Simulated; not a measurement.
Run report: Pt$_{3}$H, geometry relaxation

The run: geometry relaxation of Pt$_{3}$H (slab, 4 atoms in the cell). Method and program: DFT, PBE, plane waves, PAW, PAW set soft_1, no spin polarisation.

The structure derives from an entry of the Crystallography Open Database. The input holds or restrains some coordinates.

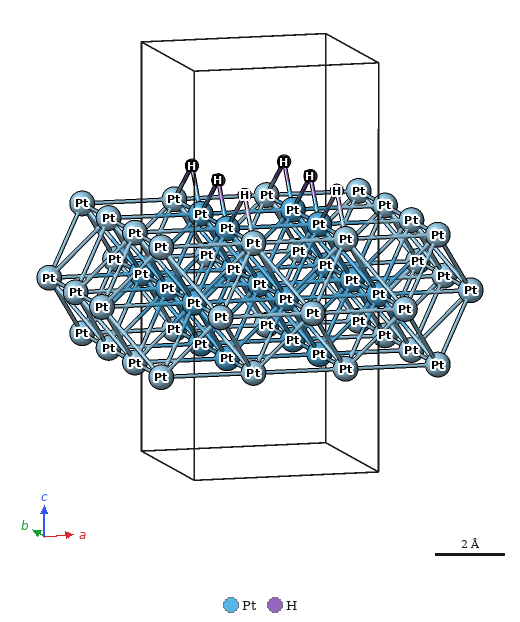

**Figure 1.** The starting structure (ball-and-stick view of the 2 × 2 repeat of the cell, with the vacuum cut short, seen slightly off an axis; neighbours outside the cell are drawn fainter). An atom can appear more than once, as a periodic image. Near neighbours in the periodic cell (some may lie outside the picture): Pt has 8 Pt at 2.77 to 2.81 Å; Pt has 12 Pt at 2.77 to 2.81 Å; Pt has 2 H at 1.59 to 2.27 Å and 8 Pt at 2.77 to 2.81 Å; H has 2 Pt at 1.59 to 2.27 Å.

**Input file**
```yaml
crystal:
  lattice:
    - [2.8071640668, 0.0, 0.0]
    - [0.0, 2.8071640668, 0.0]
    - [0.0, 0.0, 19.3513900635]
  atoms:
    - { symbol: Pt, position: [0.5, 0.5, 0.2067034971] }
    - { symbol: Pt, position: [0.0, 0.0, 0.3062505493] }
    - { symbol: Pt, position: [0.5, 0.5, 0.4057274458] }
    - { symbol: H, position: [0.5, 0.8333333333, 0.4720376549] }
  symmetry: { detect: false }
basis:
  ecutwfc: "800 eV"
kpoints:
  mp_grid: { grid: [6, 6, 1] }
hamiltonian:
  xc: pbe
  pseudopotentials: { kind: paw, paw: { folder: soft_1 } }
scf:
  occupations: { method: gaussian, width: 0.1 }
output:
  forces: true
  eigenvalues: true
relax:
  adjacent_minimum: "off"
  f_tol: 0.025
  max_steps: 16
  constraints: [{ sites: [0, 1, 2] }, { sites: [3], fix: xy }]
efield:
  axis: 3
  dipole_correction: true
  ramp_width: 0.04
```

Command:
```bash
dft run input.yaml --threads 1 --pin off --max-ram 3072MiB --backend cpu --events-out ev --progress --plain --runs-dir out
```

**What the program printed**
```
The last accepted step is kept in [file] (removed where the run ends without a failure and the disk answers)
Engine: dft, x86_64-unknown-linux-gnu
Pseudopotentials: kind: paw
Pseudopotential: Pt, paw, valence charge 18, recommended cutoff 420 eV (normal), [file]
Pseudopotential: H, paw, valence charge 1, recommended cutoff 420 eV (normal), [file]
Functional definition: PBE
  parameter kappa = 0.804
  parameter beta = 0.06672455060314922
  exchange = pbe_x(kappa = kappa, mu = beta*pi^2/3)
  correlation = pbe_c(beta = beta)
Crystal: 4 atoms, lattice volume = 152.492 Å³
Basis set: ecut = 800 eV, 7913 PW (Γ), exchange–correlation on 54×54×360 points (8 copies of the dense FFT grid, shifted against one another)
Bands: 33, of which v1, the nominal top of the filled ones, is band 28 counted from 1 (27 counted from 0)
Symmetry: 1 space group operations
k-points: 20 of 36 (time reversal used)
Non-local potential: Pt, projectors of the file, l = 0: 3, l = 1: 2, l = 2: 2, l = 3: 1
Non-local potential: H, projectors of the file, l = 0: 2, l = 1: 1
PAW form: soft (Blöchl's): semilocal exchange-correlation on the pseudo side does not see the compensation charge
PAW one-centre angular grid: Pt, 590 points (default); XC on 64 Gauss nodes
PAW one-centre angular grid: H, 110 points (default); XC on 64 Gauss nodes
Initial density: superposition of atomic densities (neutral atoms: chi_scale 0, normalization atom)
Initial wavefunctions: pseudopotential atomic-orbital guess
Functional: x = pbe(κ = 0.804, μ = 0.2195149727645171), c = pbe(β = 0.06672455060314922)
SCF iter   1: F=—  HF=-37590.057992 eV  |F-HF|=—  |Δ(HF+E_count)|=         —  Δρ=5.79e-2  dr2=6.13e0  ethr=3.10e-3  p=0.000 e·Å  D=9.90e-7 V/Å  ΔV_dip=-0.00 eV  dr2_dipole=5.21e-2  V_vac-E_F(+/−)=4.86/4.86 eV  ⟨swp⟩=7.2  Hψ=2958  notcnv=0
efield: sawtooth ramp at fractional position 0.8194 (placed from the atoms, in the widest stretch of the axis that holds none; the zero of the levels goes with the place), width 0.0400; the density the first Hamiltonian is built on has a dipole p = 0.000 e·Å; the dipole correction subtracts the counter field D = 9.90e-7 V/Å, which shifts the + side's vacuum level by -0.00 eV against the − side's; the planar-averaged density in the ramp window peaks in size at 5.1e-6 e/Å³
preconditioner: auto → LDOS  [metal: Δε(μ)=0.096 eV  Ē_g=6.929 eV  σ=0.100 eV  W_gap=0.49  n_scr=26 (ndim 8)  ℏωp=16.7 eV  f_vac=0.595  D(μ)=3.97/eV (n_scr^D=12)  β→1.0]
SCF iter   2: F=—  HF=-37590.085724 eV  |F-HF|=—  |Δ(HF+E_count)|=   2.77e-2  Δρ=5.31e-2  dr2=5.75e0  ethr=3.10e-3  p=-0.058 e·Å  D=-6.86e-2 V/Å  ΔV_dip=1.33 eV  dr2_dipole=6.60e-1  V_vac-E_F(+/−)=7.22/5.89 eV  ⟨swp⟩=3.1  Hψ=1861  notcnv=0  defer=12
SCF iter   3: F=—  HF=-37588.725235 eV  |F-HF|=—  |Δ(HF+E_count)|=    1.36e0  Δρ=7.85e-3  dr2=1.76e-1  ethr=3.10e-3  p=0.025 e·Å  D=2.93e-2 V/Å  ΔV_dip=-0.57 eV  dr2_dipole=6.72e-3  V_vac-E_F(+/−)=5.24/5.81 eV  ⟨swp⟩=2.3  Hψ=1426  notcnv=0  defer=16
SCF iter   4: F=—  HF=-37588.698352 eV  |F-HF|=—  |Δ(HF+E_count)|=   2.69e-2  Δρ=3.46e-3  dr2=5.30e-2  ethr=3.20e-4  p=0.009 e·Å  D=1.04e-2 V/Å  ΔV_dip=-0.20 eV  dr2_dipole=3.51e-3  V_vac-E_F(+/−)=5.40/5.60 eV  ⟨swp⟩=2.1  Hψ=1114  notcnv=0  defer=14
SCF iter   5: F=—  HF=-37588.694727 eV  |F-HF|=—  |Δ(HF+E_count)|=   3.62e-3  Δρ=2.20e-3  dr2=2.01e-2  ethr=9.63e-5  p=0.013 e·Å  D=1.60e-2 V/Å  ΔV_dip=-0.31 eV  dr2_dipole=5.76e-4  V_vac-E_F(+/−)=5.33/5.64 eV  ⟨swp⟩=2.5  Hψ=976  notcnv=0  defer=14
SCF iter   6: F=—  HF=-37588.693312 eV  |F-HF|=—  |Δ(HF+E_count)|=   1.42e-3  Δρ=1.23e-3  dr2=5.03e-3  ethr=3.66e-5  p=0.013 e·Å  D=1.50e-2 V/Å  ΔV_dip=-0.29 eV  dr2_dipole=2.60e-6  V_vac-E_F(+/−)=5.30/5.58 eV  ⟨swp⟩=2.2  Hψ=911  notcnv=0  defer=14
SCF iter   7: F=—  HF=-37588.692239 eV  |F-HF|=—  |Δ(HF+E_count)|=   1.07e-3  Δρ=3.93e-4  dr2=3.61e-4  ethr=9.15e-6  p=0.011 e·Å  D=1.34e-2 V/Å  ΔV_dip=-0.26 eV  dr2_dipole=9.78e-6  V_vac-E_F(+/−)=5.30/5.56 eV  ⟨swp⟩=2.0  Hψ=931  notcnv=0  defer=14
SCF iter   8: F=—  HF=-37588.692256 eV  |F-HF|=—  |Δ(HF+E_count)|=   1.73e-5  Δρ=1.07e-4  dr2=2.60e-5  ethr=6.56e-7  p=0.011 e·Å  D=1.31e-2 V/Å  ΔV_dip=-0.25 eV  dr2_dipole=4.40e-6  V_vac-E_F(+/−)=5.32/5.58 eV  ⟨swp⟩=2.0  Hψ=957  notcnv=0  defer=14
SCF iter   9: F=-37588.692255 eV  HF=-37588.692257 eV  |F-HF|=1.72e-6  |Δ(HF+E_count)|=   5.52e-7  Δρ=2.87e-5  dr2=2.20e-6  ethr=2.84e-8  p=0.011 e·Å  D=1.32e-2 V/Å  ΔV_dip=-0.26 eV  dr2_dipole=7.08e-7  V_vac-E_F(+/−)=5.32/5.58 eV  ⟨swp⟩=12.6  Hψ=3239  notcnv=0
SCF 1 converged in 9 iterations: F = -37588.692255 eV  dr2 = 2.20e-6
  greatest PAW one-centre occupation: 1.000 electrons in one spin orbital (limit 2), on the Pt atom at site 1 (counted from 0), in its partial waves of l = 0
relax step   1: F+E_penalty+E_count = -37588.69225507 eV  Δ(F+E_penalty+E_count) = +0.000e0 eV  max|allowed force component| = 7.062e-2 eV/Å  Δτ_max = 0.0000 Å  (9 SCF iters, dr2 threshold 1.56e-5 eV, accepted)
Initial density: handed on by an earlier stage of this run
Initial wavefunctions: those handed on with the density
iter 1 solved again at ethr=1.57e-7 eV; its pass at ethr=3.10e-3 eV (dr2=8.66e-5 eV) is discarded
SCF iter   1: F=—  HF=-37588.692480 eV  |F-HF|=—  |Δ(HF+E_count)|=         —  Δρ=2.39e-4  dr2=9.06e-5  ethr=1.57e-7  p=0.011 e·Å  D=1.32e-2 V/Å  ΔV_dip=-0.26 eV  dr2_dipole=1.37e-5  V_vac-E_F(+/−)=5.32/5.58 eV  ⟨swp⟩=2.0  Hψ=2078  notcnv=0
efield: sawtooth ramp at fractional position 0.8194 (handed on by an earlier solve), width 0.0400; the density the first Hamiltonian is built on has a dipole p = 0.011 e·Å; the dipole correction subtracts the counter field D = 1.32e-2 V/Å, which shifts the + side's vacuum level by -0.26 eV against the − side's; the planar-averaged density in the ramp window peaks in size at 5.5e-6 e/Å³
preconditioner: auto → LDOS  [metal: Δε(μ)=0.012 eV  Ē_g=7.051 eV  σ=0.100 eV  W_gap=0.07  n_scr=26 (ndim 8)  ℏωp=16.7 eV  f_vac=0.601  D(μ)=5.63/eV (n_scr^D=42)  β→1.0]
SCF iter   2: F=—  HF=-37588.692477 eV  |F-HF|=—  |Δ(HF+E_count)|=   3.33e-6  Δρ=9.17e-5  dr2=3.88e-5  ethr=1.57e-7  p=0.011 e·Å  D=1.33e-2 V/Å  ΔV_dip=-0.26 eV  dr2_dipole=2.99e-6  V_vac-E_F(+/−)=5.32/5.58 eV  ⟨swp⟩=2.1  Hψ=1019  notcnv=0
SCF iter   3: F=—  HF=-37588.692473 eV  |F-HF|=—  |Δ(HF+E_count)|=   4.06e-6  Δρ=5.23e-5  dr2=1.43e-5  ethr=7.05e-8  p=0.011 e·Å  D=1.33e-2 V/Å  ΔV_dip=-0.26 eV  dr2_dipole=3.92e-6  V_vac-E_F(+/−)=5.32/5.58 eV  ⟨swp⟩=2.0  Hψ=1043  notcnv=0
SCF iter   4: F=—  HF=-37588.692471 eV  |F-HF|=—  |Δ(HF+E_count)|=   1.56e-6  Δρ=2.20e-5  dr2=3.85e-6  ethr=2.60e-8  p=0.011 e·Å  D=1.34e-2 V/Å  ΔV_dip=-0.26 eV  dr2_dipole=1.11e-6  V_vac-E_F(+/−)=5.32/5.58 eV  ⟨swp⟩=2.0  Hψ=940  notcnv=0
SCF iter   5: F=—  HF=-37588.692471 eV  |F-HF|=—  |Δ(HF+E_count)|=   2.09e-7  Δρ=1.11e-5  dr2=6.44e-7  ethr=7.00e-9  p=0.011 e·Å  D=1.34e-2 V/Å  ΔV_dip=-0.26 eV  dr2_dipole=1.77e-7  V_vac-E_F(+/−)=5.32/5.58 eV  ⟨swp⟩=2.4  Hψ=948  notcnv=0
SCF iter   6: F=-37588.692471 eV  HF=-37588.692471 eV  |F-HF|=4.00e-8  |Δ(HF+E_count)|=   6.26e-8  Δρ=2.57e-6  dr2=4.26e-8  ethr=1.82e-10  p=0.011 e·Å  D=1.34e-2 V/Å  ΔV_dip=-0.26 eV  dr2_dipole=9.46e-9  V_vac-E_F(+/−)=5.32/5.58 eV  ⟨swp⟩=6.7  Hψ=3098  notcnv=0
SCF 2 converged in 6 iterations: F = -37588.692471 eV  dr2 = 4.26e-8
relax step   2: F+E_penalty+E_count = -37588.69247108 eV  Δ(F+E_penalty+E_count) = -2.160e-4 eV  max|allowed force component| = 4.799e-3 eV/Å  Δτ_max = 0.0065 Å  (6 SCF iters, accepted)
```

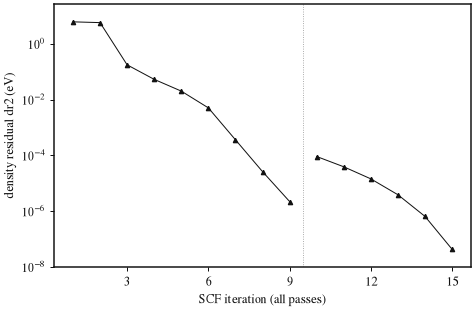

**Figure 2.** Convergence of the self-consistent field: density residual dr2 against the SCF iteration. The dotted lines part the SCF passes of the relaxation: geometry steps, rejected trials and re-solves on a re-selected basis. The passes take 9 and 6 iterations.

```
SCF converged after 6 iterations
Free energy (F): -37588.692471 eV
Harris-Foulkes:  -37588.692471 eV  (|F-HF|=4.00e-8)
Internal energy: -37588.664342 eV  (E = F + TS)
E sigma→0 (E₀):  -37588.678406 eV
Entropy (-TS):   -0.028129 eV (-7.032 meV/atom)
Fermi energy:    3.183542 eV
Dipole field:    D = 0.013551 V/Å  (p = 0.011420 e·Å, saw-weighted, corrected)
Work function:   Φ+ = 5.3215 eV   Φ− = 5.5837 eV
Levels:          The Fermi level and band energies are counted from a zero that moves with the ramp; work functions are not
--- Per-component energies (eV) ---
  E_band       = -1455.133460
  E_kinetic    = 1800.293146
  E_local      = -59922.670714  (includes V_loc(G=0)·N_el)
  E_nonlocal   = 611.820093
  E_hartree    = 28915.143127
  E_xc         = -703.185474
  E_vxc        = -821.856058  (∫ρ·V_xc dr)
  E_paw        = -28452.019346  (= ΣΔE_a)
  E_vpaw       = -953.424975  (= ΣTr[D̂ρ^β])
  E_aug_tail   = 0.000058  (compensation charges beyond the density's cutoff)
  E_efield     = 0.000077  (sawtooth field / dipole correction)
  E_vefield    = 0.434605  (∫n·V_field dr)
  E_ewald      = 20161.954691
  E_smearing   = -0.028129  (= −TS)
  E_closure    = -0.000000  (closes the sum)
  Σ components = -37588.692471   (vs F -37588.692471, Δ=0.00e0)
--- Forces (eV/Å), atoms counted from 1 ---
  atom   1  Pt     0.00000001    -0.05766851     0.00536921
  atom   2  Pt    -0.00000008     0.05613884    -0.49477542
  atom   3  Pt     0.00000005    -0.31208240     0.49425194
  atom   4  H      0.00000000     0.31363047    -0.00479897
  max |Σ_I F_I| component: 4.68e-5 eV/Å
--- Band table (eV; the first three rows and the last of 20) ---
  k-point 0: bands = ["-95.2641", "-95.1786", "-94.5935", "-49.5750", "-49.4012", "-49.3040", "-49.2716", "-49.1477", "-49.1219", "-48.6962", "-48.6960", "-48.6117", "-5.9139", "-3.8620", "-3.0034", "-2.7532", "-1.8484", "-1.1300", "-0.4321", "0.0804", "0.1287", "1.3895", "1.5636", "1.7244", "1.8856", "1.8942", "2.7052", "3.2280", "3.2795", "3.3157", "4.5851", "8.1074", "8.8043"]
  k-point 1: bands = ["-95.2613", "-95.1767", "-94.5912", "-49.5735", "-49.4341", "-49.3180", "-49.2954", "-49.1719", "-49.1207", "-48.7480", "-48.6927", "-48.6075", "-5.2517", "-3.3890", "-2.6504", "-2.2787", "-1.9641", "-0.9873", "-0.1108", "0.1532", "0.1563", "0.7693", "1.0236", "1.4099", "2.0104", "2.0545", "2.2455", "3.0349", "3.3640", "3.4379", "6.3057", "8.6406", "9.3944"]
  k-point 2: bands = ["-95.2558", "-95.1728", "-94.5867", "-49.6040", "-49.4874", "-49.4020", "-49.2778", "-49.2068", "-49.1188", "-48.8496", "-48.6859", "-48.5998", "-3.9141", "-3.1218", "-2.4618", "-1.9722", "-0.9600", "-0.2267", "0.0465", "0.1201", "0.2653", "0.3045", "1.1909", "1.5153", "1.8715", "1.9174", "2.6311", "3.0440", "3.2596", "4.8559", "7.7213", "8.5200", "9.8643"]
  k-point 19: bands = ["-95.2439", "-95.1619", "-94.5752", "-49.5938", "-49.4986", "-49.4580", "-49.4386", "-49.2988", "-49.2324", "-48.8867", "-48.8863", "-48.5880", "-3.2397", "-2.8307", "-2.6698", "-2.4530", "-1.5567", "-1.4161", "-0.3645", "0.8101", "1.9048", "2.4004", "2.6548", "2.8461", "3.6634", "3.6956", "4.1952", "5.0108", "6.7688", "8.3226", "10.3060", "10.5174", "10.8626"]
--- Relaxed structure (2 steps of the walk, 2 accepted, 0 SCFs on fresh bases) ---
  F+E_penalty+E_count = -37588.69247108 eV   max|allowed force component| = 4.799e-3 eV/Å
  atoms:
    - { symbol: Pt, position: [0.49999999999999994, 0.49999999999999994, 0.2067034971] }
    - { symbol: Pt, position: [0.0, 0.0, 0.3062505493] }
    - { symbol: Pt, position: [0.49999999999999994, 0.49999999999999994, 0.4057274458] }
    - { symbol: H, position: [0.49999999999999994, 0.8333333333, 0.47237532884730127] }
```

**Trajectory as extended XYZ (Å, eV, eV/Å), 2 frames, from step=1 to step=2**
```
4
Lattice="2.8072 0.0000 0.0000 0.0000 2.8072 0.0000 0.0000 0.0000 19.3514" Properties=species:S:1:pos:R:3:forces:R:3 step=1 energy=-37588.69226
Pt    1.4036    1.4036    4.0000    0.0000  -0.0584   0.0041
Pt    0.0000    0.0000    5.9264    0.0000   0.0542  -0.4978
Pt    1.4036    1.4036    7.8514    0.0000  -0.3537   0.4231
H     1.4036    2.3393    9.1346    0.0000   0.3579   0.0706
4
Lattice="2.8072 0.0000 0.0000 0.0000 2.8072 0.0000 0.0000 0.0000 19.3514" Properties=species:S:1:pos:R:3:forces:R:3 step=2 energy=-37588.69247
Pt    1.4036    1.4036    4.0000    0.0000  -0.0577   0.0054
Pt    0.0000    0.0000    5.9264    0.0000   0.0561  -0.4948
Pt    1.4036    1.4036    7.8514    0.0000  -0.3121   0.4943
H     1.4036    2.3393    9.1411    0.0000   0.3136  -0.0048
```

**Summary**

```tsv
quantity	value
outcome	converged under the restraints of the input
electrons treated	55
free energy	−37588.6925 eV
Fermi energy	3.184 eV
gap on the k-point mesh	none (metallic)
final volume	152.49 Å³
largest force (length of the vector) at the end, held atoms and coordinates included	0.585 eV/Å
hardware	1 thread of Intel Xeon @ 2.50GHz (Skylake/Cascade Lake), 32 GiB of memory available, shared host
wall time	44 s
peak memory	0.62 GiB
```

Settings noted for this run: kpoints.mp_grid.grid set to [6, 6, 1] (from [9, 9, 1]); basis.ecutwfc set to 800 eV (from 420); crystal.symmetry set to {"detect": false}. These settings are looser than, or depart from, a standard set-up, so the numbers are not reference values for this system. Spin–orbit coupling is left out, which matters for Pt.
